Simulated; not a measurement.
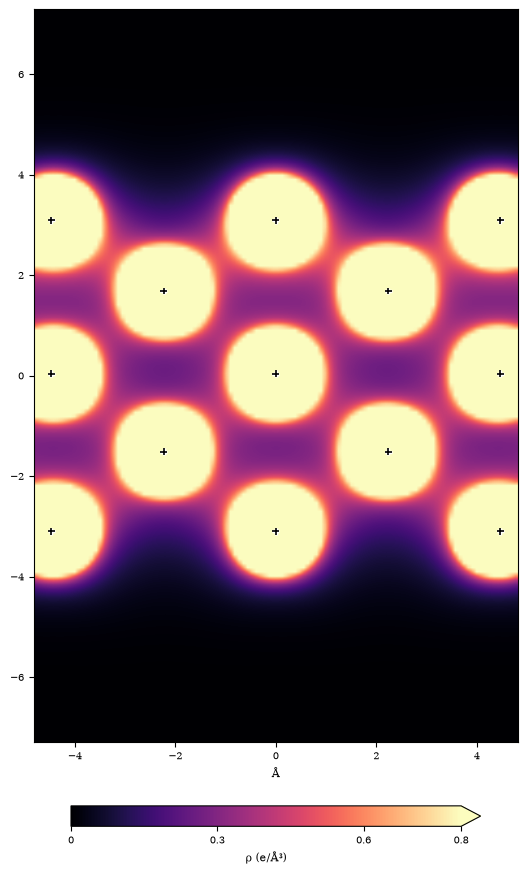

The valence pseudo-density on a plane through atoms (crosses mark nuclei in the plane).

Level of theory: DFT PBE+D3(BJ), scalar-relativistic, plane waves, PAW.

Candidates:
A. Bi (slab), a = 9.37 Å, b = 6.52 Å, c = 25.34 Å, α = 90.00°, β = 90.00°, γ = 87.35°. Not relaxed (largest force 0.4 eV/Å).
B. W (slab), a = 6.32 Å, b = 6.32 Å, c = 22.32 Å, α = 90.00°, β = 90.00°, γ = 90.00°. Relaxed with some atoms or directions held in place (force components of up to 1.3 eV/Å remain).
C. Ga8Sb8H6C2SO (slab), a = 8.67 Å, b = 8.67 Å, c = 25.67 Å, α = 90.00°, β = 90.00°, γ = 120.00°. 

Which system is this?

Answer. Candidate B: W on the (11̄0) plane of the calculation cell, a cut from vacuum to vacuum, which holds W. W–W (2.64 Å): ρ is about 0.51 e/Å³ halfway. W–W (2.74 Å): ρ at the midpoint is about 0.44 e/Å³.

Wall-clock times: PBE+D3(BJ) single point (2 runs, 12 to 26 atoms), 17 to 67 s each; PBE+D3(BJ) relaxation (20 atoms), 74 s. They ran on 4 threads of various Arm Neoverse and Intel Xeon processors. This isn't a like-for-like benchmark. The hosts were shared, and the program was a development build.
